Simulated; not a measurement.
Run report: AlN, single-point calculation (part 2 of 2)

AlN (slab, 28 atoms in the cell); DFT PBEsol, scalar-relativistic, plane waves, PAW, no spin polarisation; cutoff 420 eV, 9×4×1 k-mesh, Gaussian smearing of 0.05 eV. The structure derives from an entry of the Crystallography Open Database. It belongs to a series of runs on one base structure; here: (1 0 2) slab cut from the bulk.

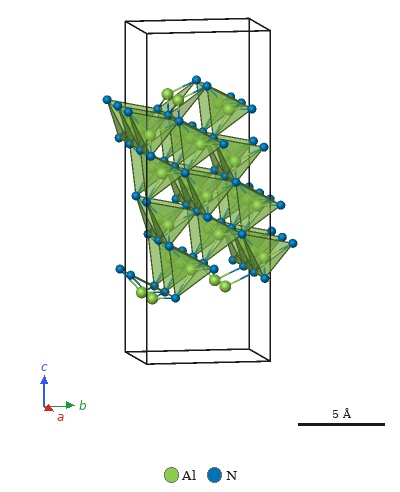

*The structure as given in the input (polyhedral view of the 2 × 1 repeat of the cell, with the vacuum cut short, seen slightly off an axis; polyhedra are completed across the faces of the cell). An atom can appear more than once, as a periodic image.*

Output, continued
```
--- Per-component energies (eV) ---
  E_band       = -584.430324
  E_kinetic    = 2192.083874
  E_local      = -66516.033462  (includes V_loc(G=0)·N_el)
  E_nonlocal   = 780.633050
  E_hartree    = 32384.570788
  E_xc         = -1396.423962
  E_vxc        = -1486.944430  (∫ρ·V_xc dr)
  E_paw        = -8084.911487  (= ΣΔE_a)
  E_vpaw       = -322.488104  (= ΣTr[D̂ρ^β])
  E_aug_tail   = 0.001292  (compensation charges beyond the density's cutoff)
  E_efield     = 0.012000  (sawtooth field / dipole correction)
  E_vefield    = -0.835369  (∫n·V_field dr)
  E_ewald      = 27968.499028
  E_core_change = 0.661330  (= ΣΔE_core)
  E_smearing   = -0.014946  (= −TS)
  E_closure    = 0.000000  (closes the sum)
  Σ components = -12670.922494   (vs F -12670.922494, Δ=0.00e0)
--- Forces (eV/Å), atoms counted from 1 ---
  atom   1  Al     0.00000000     2.41031934     1.85723529
  atom   2  N      0.00000000    -2.01449307    -0.65818608
  atom   3  Al     0.00000000     0.02704019    -0.05405529
  atom   4  N      0.00000000    -0.56545753    -0.38148411
  atom   5  Al     0.00000000    -0.72044937    -0.88090105
  atom   6  N      0.00000000     0.29441289    -0.25728198
  atom   7  Al     0.00000000     0.39979152     0.07911236
  atom   8  N      0.00000000     0.08777827     0.05187477
  atom   9  Al     0.00000000     0.04388395     0.42703420
  atom  10  N      0.00000000    -0.00189723    -0.37831739
  atom  11  Al     0.00000000    -0.08071267     0.26085051
  atom  12  N      0.00000000     0.04362602    -0.31121142
  atom  13  Al     0.00000000     0.03997246     0.37494891
  atom  14  N      0.00000000    -0.00011608    -0.30326858
  atom  15  Al     0.00000000     0.06241271     0.33977990
  atom  16  N      0.00000000     0.01395172    -0.38220994
  atom  17  Al     0.00000000    -0.12186665     0.26766032
  atom  18  N      0.00000000    -0.04231213    -0.16627247
  atom  19  Al     0.00000000    -0.02628846     0.46927622
  atom  20  N      0.00000000     0.37767977    -0.53749227
  atom  21  Al     0.00000000     0.74857533     0.05226715
  atom  22  N      0.00000000    -0.48512647    -0.73725815
  atom  23  Al     0.00000000    -1.18443800     0.89076074
  atom  24  N      0.00000000    -0.74703541     0.96920678
  atom  25  Al     0.00000000     1.06597065     1.67215082
  atom  26  N      0.00000000    -0.18991600    -1.51619513
  atom  27  Al     0.00000000     2.12054358    -0.79085404
  atom  28  N      0.00000000    -1.55573038    -0.35715573
  max |Σ_I F_I| component: 1.19e-4 eV/Å
--- Stress (GPa, compression-positive) ---
       -1.378387       0.000000       0.000000
        0.000000      -1.795103      -0.054528
        0.000000      -0.054533      -0.743637
  P = ⅓ Tr σ = -1.3057 GPa (-13.057 kbar)
--- Band table (eV; the first three rows and the last of 15) ---
  k-point 0: bands = ["-15.4848", "-14.9182", "-14.4186", "-14.2454", "-13.9821", "-13.8053", "-13.7352", "-13.4897", "-13.1939", "-13.1626", "-12.8082", "-12.7378", "-11.7091", "-11.1749", "-6.1885", "-5.8147", "-5.5966", "-5.3277", "-5.1909", "-4.7941", "-4.5987", "-4.4775", "-4.1861", "-4.1070", "-3.5257", "-3.4844", "-3.0173", "-2.8884", "-2.5317", "-2.3621", "-2.2628", "-2.0894", "-2.0474", "-1.8730", "-1.8282", "-1.7069", "-1.6201", "-1.5051", "-1.4705", "-1.3818", "-1.3446", "-1.2993", "-1.2395", "-1.0614", "-0.9417", "-0.8922", "-0.7577", "-0.6220", "-0.5453", "-0.4883", "-0.4856", "-0.0169", "0.1696", "0.5204", "0.6830", "0.6990", "1.7883", "1.8579", "2.7536", "4.0675", "4.7120", "4.8631", "5.0461", "5.3034", "5.4767", "5.6379", "5.7296", "5.8762", "6.2134", "6.2912", "6.4882", "6.8075", "6.9166", "7.1277", "7.3873", "7.5029", "7.7991", "7.9351", "8.1302", "8.3143", "8.5433", "8.6181", "8.7444", "8.8181"]
  k-point 1: bands = ["-15.3828", "-14.8333", "-14.6272", "-14.3592", "-14.1091", "-13.8602", "-13.6391", "-13.4150", "-13.2273", "-13.0314", "-12.7453", "-12.7053", "-11.7314", "-11.1421", "-6.0906", "-5.9615", "-5.5987", "-5.2957", "-5.2028", "-5.0308", "-4.7201", "-4.3993", "-4.1749", "-3.9008", "-3.5780", "-3.3558", "-3.0834", "-2.8063", "-2.7253", "-2.4633", "-2.1691", "-2.0735", "-2.0199", "-1.9556", "-1.8886", "-1.7018", "-1.5966", "-1.5770", "-1.4449", "-1.3601", "-1.3298", "-1.2687", "-1.1192", "-1.0357", "-0.9133", "-0.9085", "-0.7887", "-0.6993", "-0.5399", "-0.4811", "-0.4670", "0.0756", "0.1674", "0.5256", "0.6967", "0.7134", "1.6883", "1.8625", "2.8890", "4.1455", "4.6624", "4.8919", "5.1759", "5.3753", "5.5625", "5.6488", "5.7804", "5.9538", "6.0178", "6.4253", "6.6004", "6.7685", "6.9163", "7.0053", "7.4622", "7.5563", "7.7010", "7.8487", "7.9682", "8.2715", "8.4803", "8.6520", "8.7453", "8.8797"]
  k-point 2: bands = ["-15.1341", "-15.0360", "-14.5921", "-14.5218", "-14.1791", "-13.9568", "-13.6120", "-13.3510", "-13.2110", "-12.9250", "-12.7098", "-12.6589", "-11.7517", "-11.1113", "-6.1004", "-5.9084", "-5.6631", "-5.4637", "-5.1606", "-4.9801", "-4.8602", "-4.3269", "-4.2360", "-3.8051", "-3.6258", "-3.4347", "-2.9449", "-2.7848", "-2.5330", "-2.4504", "-2.3106", "-2.2186", "-2.0638", "-1.8652", "-1.8386", "-1.8025", "-1.7030", "-1.6201", "-1.5077", "-1.3929", "-1.2580", "-1.2509", "-1.1522", "-0.9880", "-0.9318", "-0.8133", "-0.7647", "-0.6490", "-0.5344", "-0.4507", "-0.4495", "0.0653", "0.2107", "0.5579", "0.6944", "0.7298", "1.6208", "1.8670", "2.9932", "4.1621", "4.5992", "5.0040", "5.2724", "5.4453", "5.5672", "5.7981", "5.8687", "5.9801", "6.1264", "6.2813", "6.4444", "6.8045", "7.1539", "7.1775", "7.3392", "7.4638", "7.4993", "7.8501", "7.9888", "8.1836", "8.2785", "8.5871", "8.6360", "8.9349"]
  k-point 14: bands = ["-13.9739", "-13.7375", "-13.5816", "-13.4324", "-13.2980", "-13.2545", "-13.0836", "-12.9661", "-12.7777", "-12.6948", "-12.4498", "-12.1536", "-11.0559", "-10.9128", "-6.0729", "-5.9090", "-5.6549", "-5.4690", "-5.3509", "-5.2033", "-5.1268", "-5.0182", "-4.9192", "-4.7393", "-4.6316", "-4.4448", "-4.2015", "-3.7628", "-3.6196", "-3.5905", "-3.5018", "-3.2371", "-3.0349", "-2.9490", "-2.7782", "-2.6622", "-2.6018", "-2.5059", "-2.3648", "-2.1376", "-1.9800", "-1.9305", "-1.8604", "-1.6558", "-1.5704", "-1.4944", "-1.4313", "-1.2758", "-1.1349", "-1.0146", "-0.9014", "-0.4418", "-0.0628", "0.5110", "0.8160", "0.9126", "1.2113", "2.2121", "3.2277", "3.6719", "4.4307", "5.2963", "5.3241", "5.5582", "5.6727", "5.8208", "5.9118", "6.2005", "6.3282", "6.3356", "6.5622", "6.8906", "6.9076", "7.2770", "7.5199", "7.8790", "8.0483", "8.2935", "8.3510", "8.4865", "8.5517", "8.7248", "8.7925", "9.1363"]
```

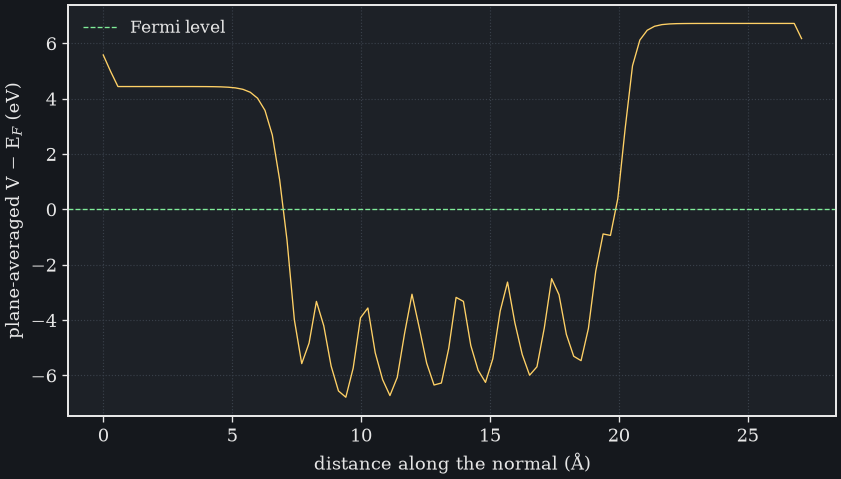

*Plane average of the electrostatic potential energy of an electron across the cell, from the Fermi level.*

The vacuum level lies 6.71 eV above the Fermi level on the upper side and 4.43 eV on the lower.

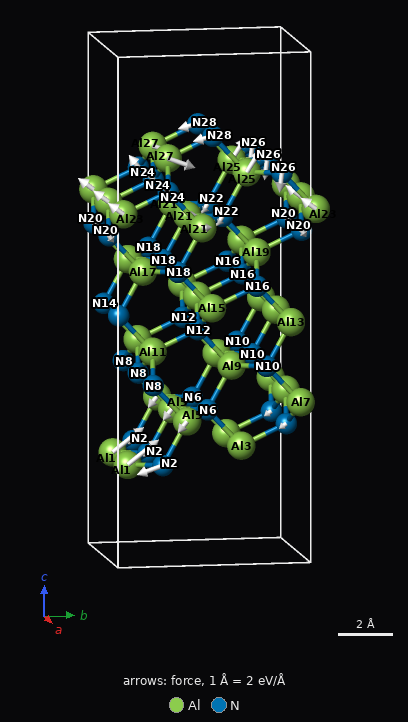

*Forces on the atoms as white arrows (ball-and-stick view of the 2 × 1 repeat of the cell, with the vacuum cut short, seen slightly off an axis; atoms are numbered from 1 in the order of the input); the smallest are left out.*

The largest act on Al1 (3.04 eV/Å); Al27 (2.26 eV/Å); N2 (2.12 eV/Å); Al25 (1.98 eV/Å), among others. The geometry is not a stationary point of this energy.

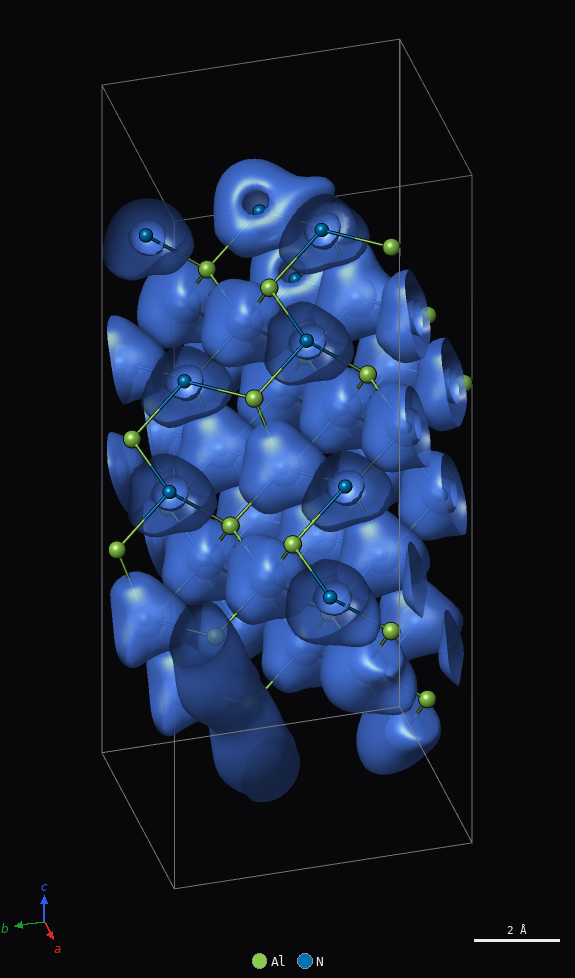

*Isosurface of the electron localisation function at 0.7 (blue), seen at an oblique angle. Only the valence region is drawn (cores and ρ < 0.01 e/Å³ removed). Sticks mark near contacts.*

Values along the shortest contacts: Al–N (1.89 Å): the ELF is about 0.85 at the midpoint. The fields are those of the smooth PAW valence density.

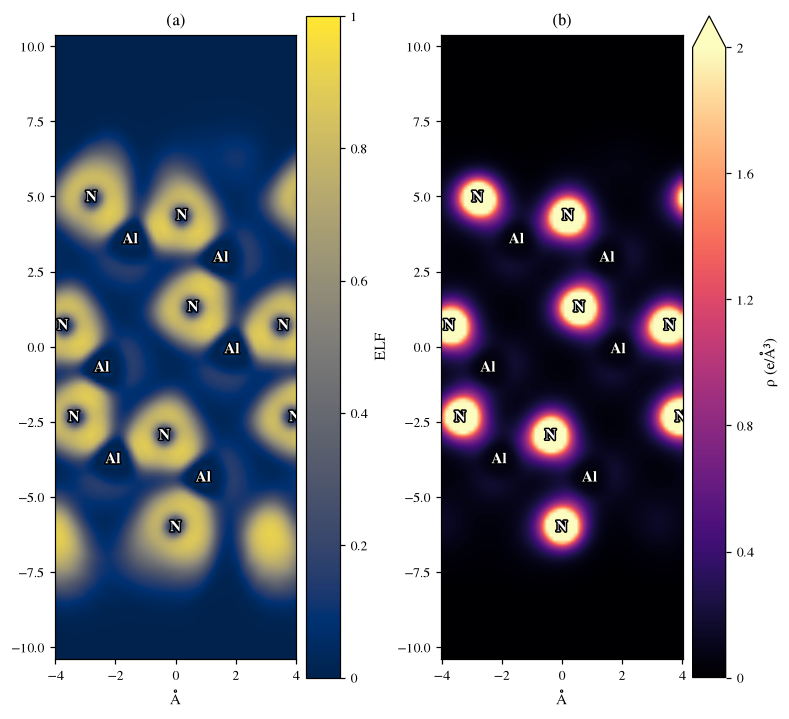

*(a) ELF; (b) valence pseudo-density on the (100) plane of the calculation cell, a cut from vacuum to vacuum.*

The section cuts through N and Al sites. Al–N (1.89 Å): the density is about 0.65 e/Å³ at the midpoint; the ELF is about 0.85 at the midpoint. The density dies away to nearly zero in the vacuum.

The PBEsol single point behind this (28 atoms in its input) took 25 s of wall time on 4 threads of Intel Xeon 6975P-C (Granite Rapids), with a peak memory of 1.7 GiB. Launch command: `dft run input.yaml --threads 4 --pin off --max-ram 10240MiB --backend cpu --events-out ev --progress --plain --runs-dir out`. The host was shared, so the time is rough. The program was a development build.
